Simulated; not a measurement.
## VF$_{3}$: an electron-density study

Space group P-1; not relaxed (largest force 0.3 eV/Å); the calculation finds a residual pressure of about 2 GPa at this fixed cell; spin-polarised. It comes out metallic at this level (no Hubbard term), which in such compounds can be an artefact. Net moment 4.0 μB in the 8-atom cell of the calculation; other magnetic orders weren't tried. The cell comes from a database of computed structures, not from a measurement.

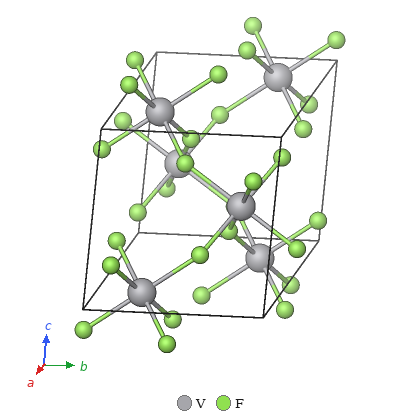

The conventional cell.

```
V F
1.0
     7.54412    4.40223    0.00000
     2.55981   -4.40223    0.00000
    -2.48161   -1.44123   -4.45865
V F
4 12
Direct
  0.25000 0.25000 0.50000
  0.75000 0.75000 0.50000
  0.25000 0.75000 0.00000
  0.75000 0.25000 0.00000
  0.19128 0.56690 0.25276
  0.69128 0.06690 0.25276
  0.49937 0.36956 0.74883
  0.99937 0.86956 0.74883
  0.30800 0.06597 0.24617
  0.80800 0.56597 0.24617
  0.30872 0.93310 0.74724
  0.80872 0.43310 0.74724
  0.00063 0.13044 0.25117
  0.50063 0.63044 0.25117
  0.19200 0.43403 0.75383
  0.69200 0.93403 0.75383
```

Computed with an electronic-structure code, DFT PBE, scalar-relativistic, plane waves, PAW.

Core electrons are frozen (PAW), so the maps are meaningful between the atoms, not at the nuclei.

### 1. Bonding charge

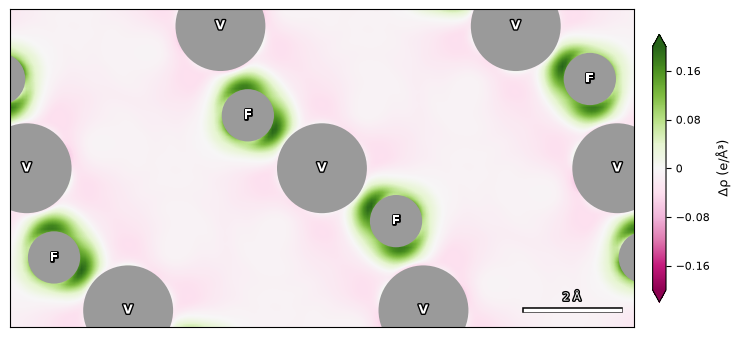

Deformation density (self-consistent density less superposed neutral spherical atoms): a map on the (111) plane of the conventional cell, with grey discs over the atomic cores. Cores are masked to 0.9 Å (V) and 0.6 Å (F).

Q: Read the map: where is density gained and where lost?

A: F–V (1.92 Å): Δρ is +0.009 e/Å³ at the midpoint (close to a masked core, so read it with care).
Over the whole cell, outside the masked cores, the largest gain lies at the edge of the masked core of F, and the largest loss, 0.05 e/Å³, lies 1.1 Å from a vanadium nucleus and 1.5 Å from a fluorine one.
The rearranged charge, half the integral of |Δρ|, is about 0.21 e an atom.
Bader charges: V +2.05 and F −0.68 e.

### 2. States by energy

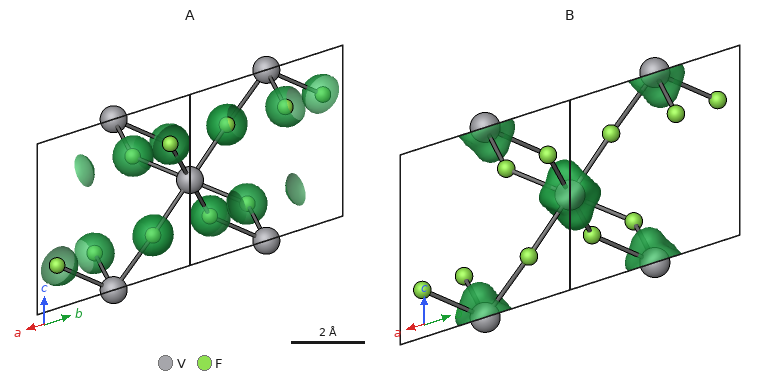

VF$_{3}$: densities of the states in two energy windows, as isosurfaces (each at a level of its own) in the conventional cell.

Q: Match the panels to the energy ranges (zero at the Fermi level): −24.9 to −23.9 eV and 0.0 to +1.2 eV.

A: Panel A: −24.9 to −23.9 eV, a separate group of bands (semicore or deep states), mainly F 2s (95 %).
Panel B: 0.0 to +1.2 eV, the empty states just over the Fermi level, mainly V 3d (85 %) and F 2p (15 %).
The characters are Löwdin shares on a minimal set of atomic orbitals.

### 3. Doping

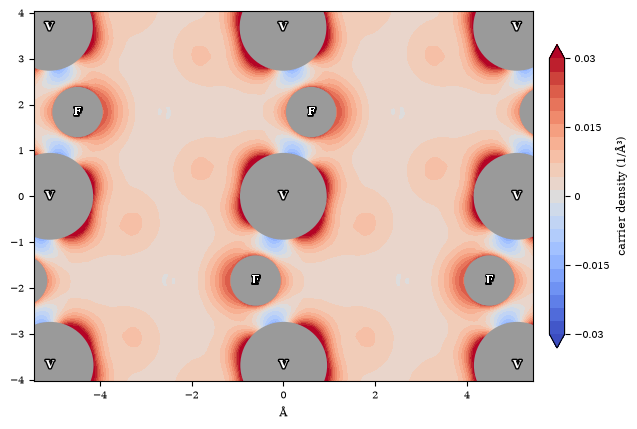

Where the extra electron sits when 0.25 electron is added to the 8-atom cell of the calculation (uniform compensating background, atoms fixed); the change of density for each carrier, counted positive where the carrier is: a map on the (101̄) plane of the conventional cell, with grey discs over the atomic cores. Cores are masked to 0.9 Å (V) and 0.6 Å (F).

Q: Describe the change of density.

A: Summed over atomic cells sized by the Bader volumes, the added electron divides as F about 60 % and V about 40 %; the most favoured element is V, which fills 15 % of the volume.
Over the whole cell, outside the cores, it is densest at the edge of the masked core of V.
The counter-flow of charge adds up to under 0.1 e for each carrier.
These are shares of the net change, screening included; the states that take the carrier can be more concentrated.
The cell's moment goes from 4.00 to 4.25 μB.

### 4. Putting it together

Charge passes from V (Pauling electronegativity 1.63) to F (3.98), the direction that the scale predicts; the Bader charges fall short of whole formal charges, as they usually do.

Cost: 3 timed runs behind this (inputs of 8 atoms) needed 45 s to 3.4 min of wall time each, on 2 threads of Intel Xeon at 2.5 GHz (Skylake/Cascade Lake). Launch command: `dft run input.yaml --threads 2 --pin off --max-ram 4096MiB --backend cpu --events-out ev --progress --plain --runs-dir out`. The hosts were shared with other jobs. The program was a development build.
